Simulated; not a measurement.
**CoO: geometry relaxation (part 2 of 2)**

The same run, continued: CoO (Fm-3m, 2 atoms in the cell); DFT PBE, scalar-relativistic, plane waves, PAW, spin-polarised; cutoff 420 eV, 16×16×16 k-mesh, Gaussian smearing of 0.1 eV, collinear spins. The structure derives from an entry of the Crystallography Open Database.

Geometry of the input (Å; fractional positions):
```
0.0000  2.1315  2.1315
2.1315  0.0000  2.1315
2.1315  2.1315  0.0000
Co 0.0000  0.0000  0.0000
O  0.5000  0.5000  0.5000
```

The program's output, continued
```
relax step   4: F+E_penalty+E_count = -5692.10955932 eV  Δ(F+E_penalty+E_count) = +8.141e-4 eV  max|allowed force component| = 2.169e-30 eV/Å  Δτ_max = 0.0000 Å  P = -0.067 GPa  Ω = 19.176 Å³  stress off target by 6.73e-2 GPa  SCF on the basis re-selected at this cell (its energy is not comparable with the rows above)  (9 SCF iters)
basis re-selected at this cell: Δ(F+E_penalty+E_count) = +8.141e-4 eV, ΔP = -0.067 GPa vs the last step (what re-selecting the basis moved, of the pressure what is left beyond the Pulay correction that the steps carried, after the strain that the cell walked since its last selection, with what the two solves' SCF thresholds leave and, on support functions, any second-order correction that the steps lacked; it is no measure of the basis error at this ecutwfc). This SCF's stress stands 6.73e-2 GPa from its target on what of the cell is left free (relax.cell.stress_tol is 5.00e-2 GPa) and its largest allowed force component is 2.17e-30 eV/Å (relax.f_tol is 5.00e-3 eV/Å): not within both, so this SCF does not close the relaxation
Crystal: 2 atoms, lattice volume = 19.169 Å³
iter 1 solved again at ethr=1.38e-10 eV; its pass at ethr=3.10e-3 eV (dr2=3.18e-8 eV) is discarded
SCF iter   1: F=—  HF=-5692.109594 eV  |F-HF|=—  |Δ(HF+E_count)|=         —  Δρ=3.03e-5 (↑2.89e-5 ↓3.03e-5)  dr2=4.96e-8  dr2_m=1.09e-7  M=2.931 μB ∫|m|=2.947 μB  β_m=0.65  ethr=1.38e-10  ⟨swp⟩=3.0  Hψ=32354  notcnv=0
preconditioner: auto → none  [metal: Δε(μ)=0.005 eV  Ē_g=15.478 eV  σ=0.100 eV  W_gap=0.03  n_scr=0 (ndim 8)  ℏωp=32.8 eV  f_vac=0.000  D(μ)=4.15/eV (n_scr^D=64)]
SCF iter   2: F=—  HF=-5692.109595 eV  |F-HF|=—  |Δ(HF+E_count)|=   5.65e-7  Δρ=3.50e-5 (↑1.29e-5 ↓3.50e-5)  dr2=1.05e-7  dr2_m=8.69e-8  M=2.931 μB ∫|m|=2.946 μB  β_m=0.30  ethr=1.38e-10  ⟨swp⟩=2.0  Hψ=8613  notcnv=0
SCF iter   3: F=—  HF=-5692.109595 eV  |F-HF|=—  |Δ(HF+E_count)|=   1.12e-7  Δρ=2.48e-5 (↑1.88e-5 ↓2.48e-5)  dr2=1.78e-8  dr2_m=7.85e-8  M=2.931 μB ∫|m|=2.946 μB  β_m=0.65  ethr=1.38e-10  ⟨swp⟩=2.0  Hψ=8613  notcnv=0
SCF iter   4: F=—  HF=-5692.109595 eV  |F-HF|=—  |Δ(HF+E_count)|=   2.49e-7  Δρ=2.30e-5 (↑1.11e-5 ↓2.30e-5)  dr2=2.73e-8  dr2_m=4.90e-8  M=2.931 μB ∫|m|=2.946 μB  β_m=0.82  ethr=7.74e-11  ⟨swp⟩=2.4  Hψ=7326  notcnv=0
SCF iter   5: F=—  HF=-5692.109595 eV  |F-HF|=—  |Δ(HF+E_count)|=   6.65e-8  Δρ=5.60e-6 (↑5.29e-6 ↓5.60e-6)  dr2=9.70e-9  dr2_m=1.68e-9  M=2.930 μB ∫|m|=2.946 μB  β_m=0.67  ethr=7.74e-11  ⟨swp⟩=2.0  Hψ=8717  notcnv=0
SCF iter   6: F=-5692.109595 eV  HF=-5692.109595 eV  |F-HF|=2.30e-9  |Δ(HF+E_count)|=   3.27e-9  Δρ=5.16e-6 (↑9.88e-7 ↓5.16e-6)  dr2=3.15e-9  dr2_m=1.41e-9  M=2.930 μB ∫|m|=2.946 μB  ethr=4.22e-11  ⟨swp⟩=1.9  Hψ=14366  notcnv=0
SCF 5 converged in 6 iterations: F = -5692.109595 eV  dr2 = 3.15e-9
relax step   5: F+E_penalty+E_count = -5692.10959522 eV  Δ(F+E_penalty+E_count) = -3.590e-5 eV  max|allowed force component| = 5.193e-30 eV/Å  Δτ_max = 0.0000 Å  P = -0.002 GPa  Ω = 19.169 Å³  energy of the carried Pulay correction = +3.432e-5 eV  (6 SCF iters, dr2 threshold 1.13e-8 eV, accepted)
iter 1 solved again at ethr=5.84e-9 eV; its pass at ethr=3.10e-3 eV (dr2=1.34e-6 eV) is discarded
SCF iter   1: F=—  HF=-5692.109568 eV  |F-HF|=—  |Δ(HF+E_count)|=         —  Δρ=2.40e-6 (↑2.40e-6 ↓1.90e-6)  dr2=1.69e-9  dr2_m=7.70e-11  M=2.930 μB ∫|m|=2.946 μB  β_m=0.65  ethr=5.84e-9  ⟨swp⟩=4.0  Hψ=38267  notcnv=0
SCF iter   2: F=—  HF=-5692.109568 eV  |F-HF|=—  |Δ(HF+E_count)|=  5.09e-10  Δρ=1.82e-6 (↑1.79e-6 ↓1.82e-6)  dr2=1.06e-9  dr2_m=2.07e-10  M=2.930 μB ∫|m|=2.946 μB  β_m=0.37  ethr=7.33e-12  ⟨swp⟩=2.0  Hψ=7642  notcnv=0
SCF iter   3: F=—  HF=-5692.109568 eV  |F-HF|=—  |Δ(HF+E_count)|=  3.72e-10  Δρ=1.04e-6 (↑8.58e-7 ↓1.04e-6)  dr2=1.12e-10  dr2_m=9.60e-11  M=2.930 μB ∫|m|=2.946 μB  β_m=0.69  ethr=4.62e-12  ⟨swp⟩=2.0  Hψ=6942  notcnv=0
SCF iter   4: F=—  HF=-5692.109568 eV  |F-HF|=—  |Δ(HF+E_count)|=  6.28e-10  Δρ=9.43e-7 (↑7.42e-7 ↓9.43e-7)  dr2=4.14e-11  dr2_m=1.16e-10  M=2.930 μB ∫|m|=2.946 μB  β_m=0.84  ethr=1.00e-12  ⟨swp⟩=2.1  Hψ=7043  notcnv=0
SCF iter   5: F=—  HF=-5692.109568 eV  |F-HF|=—  |Δ(HF+E_count)|=  9.46e-11  Δρ=1.18e-6 (↑4.55e-7 ↓1.18e-6)  dr2=2.76e-10  dr2_m=3.40e-11  M=2.930 μB ∫|m|=2.946 μB  β_m=0.64  ethr=1.00e-12  ⟨swp⟩=2.0  Hψ=8620  notcnv=0
SCF iter   6: F=—  HF=-5692.109568 eV  |F-HF|=—  |Δ(HF+E_count)|=  3.27e-11  Δρ=1.62e-7 (↑1.62e-7 ↓5.99e-8)  dr2=3.34e-12  dr2_m=1.00e-12  M=2.930 μB ∫|m|=2.946 μB  β_m=0.56  ethr=1.00e-12  ⟨swp⟩=2.8  Hψ=8714  notcnv=0
SCF iter   7: F=-5692.109568 eV  HF=-5692.109568 eV  |F-HF|=9.09e-13  |Δ(HF+E_count)|=  9.09e-13  Δρ=1.37e-7 (↑5.52e-8 ↓1.37e-7)  dr2=2.24e-12  dr2_m=1.27e-12  M=2.930 μB ∫|m|=2.946 μB  ethr=1.00e-12  ⟨swp⟩=3.0  Hψ=18281  notcnv=0
SCF 6 converged in 7 iterations: F = -5692.109568 eV  dr2 = 2.24e-12
relax step   6: F+E_penalty+E_count = -5692.10956822 eV  Δ(F+E_penalty+E_count) = +2.699e-5 eV  max|allowed force component| = 6.377e-30 eV/Å  Δτ_max = 0.0000 Å  P = -0.003 GPa  Ω = 19.169 Å³  stress off target by 2.73e-3 GPa  SCF on the basis re-selected at this cell (its energy is not comparable with the rows above)  (7 SCF iters)
```

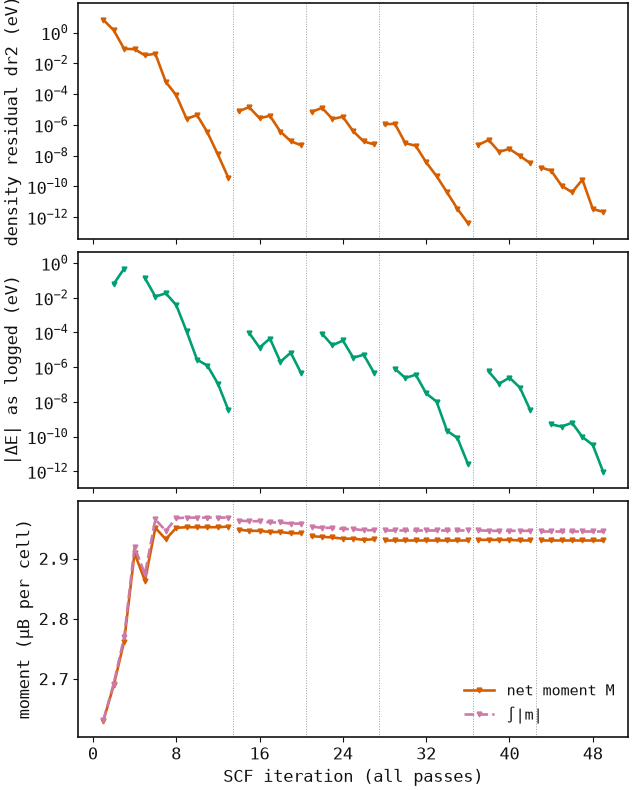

Fig. 1: Convergence of the self-consistent field: density residual dr2, size of the energy change and magnetic moment against the SCF iteration. The dotted lines part the SCF passes of the relaxation: geometry steps, rejected trials and re-solves on a re-selected basis. The 6 passes take 6 to 13 iterations each, 49 in all. The net moment goes from 2.6 to 2.9 μB per cell.

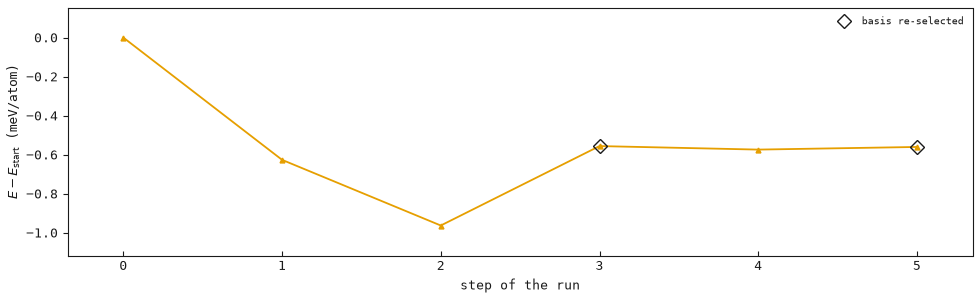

Fig. 2: Progress of the relaxation, step by step (the first geometry is step 0 here and step 1 in the log). The energy falls by 0.6 meV per atom in 3 geometry steps. All forces vanish by symmetry, so only the cell relaxes. The pressure goes from −1.72 to 0.00 GPa. The atoms keep their places relative to the cell (all moves are under 0.005 Å). Cell: a = b = c 4.263 → 4.248 Å (−0.3 %). Volume −1.0 %. Among the contacts that change: Co1–O2 2.131 → 2.124 Å. The space group stays Fm-3m (No. 225). The energy change given includes the shifts at the re-selections in mid-walk, which come without any move. A last SCF at the same geometry on a re-selected plane-wave basis shifts the energy by +0.0 meV per atom. (Atoms are counted from 1 in the order of the input.)

```
basis re-selected at this cell: Δ(F+E_penalty+E_count) = +2.699e-5 eV, ΔP = -0.001 GPa vs the last step (what re-selecting the basis moved, of the pressure what is left beyond the Pulay correction that the steps carried, after the strain that the cell walked since its last selection, with what the two solves' SCF thresholds leave and, on support functions, any second-order correction that the steps lacked; it is no measure of the basis error at this ecutwfc). This SCF's stress stands 2.73e-3 GPa from its target on what of the cell is left free (relax.cell.stress_tol is 5.00e-2 GPa) and its largest allowed force component is 6.38e-30 eV/Å (relax.f_tol is 5.00e-3 eV/Å): within both
SCF converged after 7 iterations
Magnetization: 2.9305 μB (12.9652 up, 10.0348 down)
Absolute magnetization: 2.9460 μB (∫|ρ↑−ρ↓|, with the PAW one-centre terms)
Spin contamination: 0.0078 ħ² per cell (⟨S²⟩ above its minimum at these occupations)
Per-site moments (μB) at R_I (Å): [(2.4913730709912625, 0.8762145802002574), (0.3218337506200035, 0.8762145802002574)]
Free energy (F): -5692.109568 eV
Harris-Foulkes:  -5692.109568 eV  (|F-HF|=9.09e-13)
Internal energy: -5692.088827 eV  (E = F + TS)
E sigma→0 (E₀):  -5692.099198 eV
Entropy (-TS):   -0.020741 eV (-10.370 meV/atom)
Fermi energy:    14.056368 eV
--- Per-component energies (eV) ---
  E_band       = -302.096682
  E_kinetic    = 617.769212
  E_local      = -3421.463808  (includes V_loc(G=0)·N_el)
  E_nonlocal   = 514.246725
  E_hartree    = 1405.103439
  E_xc         = -228.710545
  E_vxc        = -293.934789  (∫ρ·V_xc dr)
  E_paw        = -1676.973116  (= ΣΔE_a)
  E_vpaw       = -528.923489  (= ΣTr[D̂ρ^β])
  E_aug_tail   = 0.002518  (compensation charges beyond the density's cutoff)
  E_ewald      = -2902.063252
  E_smearing   = -0.020741  (= −TS)
  E_closure    = -0.000000  (closes the sum)
  Σ components = -5692.109568   (vs F -5692.109568, Δ=0.00e0)
--- Forces (eV/Å), atoms counted from 1 ---
  atom   1  Co    -0.00000000     0.00000000    -0.00000000
  atom   2  O      0.00000000    -0.00000000     0.00000000
  max |Σ_I F_I| component: 1.14e-29 eV/Å
--- Stress (GPa, compression-positive) ---
       -0.002732      -0.000000      -0.000000
       -0.000000      -0.002732      -0.000000
       -0.000000      -0.000000      -0.002732
  P = ⅓ Tr σ = -0.0027 GPa (-0.027 kbar)
--- Band table (eV; the first three rows and the last of 290) ---
  k-point 0 ↑: bands = ["-82.8380", "-46.1018", "-46.1018", "-46.1018", "-6.2758", "10.7537", "10.7537", "10.8463", "10.8463", "10.8463", "10.9424", "10.9424", "10.9424", "15.0005", "30.8027", "32.1179", "32.1179", "32.1179"]
  k-point 1 ↑: bands = ["-82.8379", "-46.1033", "-46.1020", "-46.1020", "-6.2342", "10.2223", "10.2223", "10.3192", "10.9466", "10.9466", "11.1974", "11.4160", "11.4160", "15.2947", "29.8525", "31.9857", "31.9857", "32.6128"]
  k-point 2 ↑: bands = ["-82.8375", "-46.1075", "-46.1026", "-46.1026", "-6.1135", "9.5111", "9.6755", "9.6755", "11.0248", "11.0248", "11.3638", "12.0083", "12.0083", "16.0036", "28.3555", "31.4784", "31.4784", "33.0109"]
  k-point 144 ↓: bands = ["-79.7668", "-43.1312", "-43.1312", "-43.1192", "-4.3127", "8.3455", "8.3455", "8.9434", "13.6626", "13.6626", "14.1940", "14.9726", "15.7044", "23.0448", "24.5467", "24.5467", "27.3402", "35.5363"]
--- Relaxed structure (4 steps of the walk, 4 accepted, 2 SCFs on fresh bases) ---
  F+E_penalty+E_count = -5692.10956822 eV   max|allowed force component| = 6.377e-30 eV/Å   (the final SCF, on the basis selected at the relaxed cell)
  cell:  # Å, volume = 19.1686 Å³
    - [5.254602408923577e-34, 2.1241565580612303, 2.1241565580612303]
    - [2.1241565580612303, 4.149941675229417e-34, 2.1241565580612303]
    - [2.1241565580612303, 2.1241565580612303, 4.882401404958158e-34]
  atoms:
    - { symbol: Co, position: [5.8825270507688635e-37, -8.235537871100992e-37, -7.059032460935765e-37] }
    - { symbol: O, position: [0.5, 0.5, 0.5] }
--- Löwdin populations: 2 sites ---
  site symbol       q [e]    m [muB]
     0     Co     15.9059     2.5295
     1      O      6.9729     0.4055
  spilling = 0.005270 (of n_electrons = 23.000000)
```

Trajectory as extended XYZ (Å, eV, eV/Å), 6 frames, from step=1 to step=6
```
2
Lattice="0.0000 2.1315 2.1315 2.1315 0.0000 2.1315 2.1315 2.1315 0.0000" Properties=species:S:1:pos:R:3:forces:R:3 step=1 energy=-5692.10845 pressure_GPa=-1.72
Co    0.0000    0.0000    0.0000    0.0000   0.0000   0.0000
O     2.1315    2.1315    2.1315    0.0000   0.0000   0.0000
2
Lattice="0.0000 2.1279 2.1279 2.1279 0.0000 2.1279 2.1279 2.1279 0.0000" Properties=species:S:1:pos:R:3:forces:R:3 step=2 energy=-5692.10970 pressure_GPa=-0.84
Co    0.0000    0.0000    0.0000    0.0000   0.0000   0.0000
O     2.1279    2.1279    2.1279    0.0000   0.0000   0.0000
2
Lattice="0.0000 2.1244 2.1244 2.1244 0.0000 2.1244 2.1244 2.1244 0.0000" Properties=species:S:1:pos:R:3:forces:R:3 step=3 energy=-5692.11037 pressure_GPa=-0.00
Co    0.0000    0.0000    0.0000    0.0000   0.0000   0.0000
O     2.1244    2.1244    2.1244    0.0000   0.0000   0.0000
2
Lattice="0.0000 2.1244 2.1244 2.1244 0.0000 2.1244 2.1244 2.1244 0.0000" Properties=species:S:1:pos:R:3:forces:R:3 step=4 energy=-5692.10956 pressure_GPa=-0.07
Co    0.0000    0.0000    0.0000    0.0000   0.0000   0.0000
O     2.1244    2.1244    2.1244    0.0000   0.0000   0.0000
2
Lattice="0.0000 2.1242 2.1242 2.1242 0.0000 2.1242 2.1242 2.1242 0.0000" Properties=species:S:1:pos:R:3:forces:R:3 step=5 energy=-5692.10959 pressure_GPa=-0.00
Co    0.0000    0.0000    0.0000    0.0000   0.0000   0.0000
O     2.1242    2.1242    2.1242    0.0000   0.0000   0.0000
2
Lattice="0.0000 2.1242 2.1242 2.1242 0.0000 2.1242 2.1242 2.1242 0.0000" Properties=species:S:1:pos:R:3:forces:R:3 step=6 energy=-5692.10957 pressure_GPa=-0.00
Co    0.0000    0.0000    0.0000    0.0000   0.0000   0.0000
O     2.1242    2.1242    2.1242    0.0000   0.0000   0.0000
```

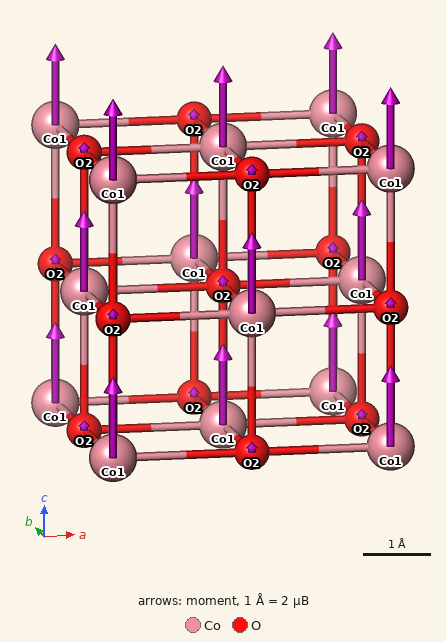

Fig. 3: Magnetic moments of the sites as pink arrows (ball-and-stick view of the cell 4 times as large as that of the calculation, set on its symmetry axes, seen slightly off an axis; atoms are numbered from 1 in the order of the input); small moments hardly show. The run is collinear, so the axis drawn is arbitrary. Site moments: Co1 (2.49 μB); O2 (0.32 μB). They are counted near the atoms and needn't add up to the moment of the cell.

A run of the PBE cell relaxation behind this (2 atoms in its input) took 38 s of wall time on one thread of Arm Neoverse V2. Command: `dft run input.yaml --threads 1 --pin off --max-ram 2560MiB --backend cpu --events-out ev --progress --plain --runs-dir out`. The host was shared, and the program was a development build.
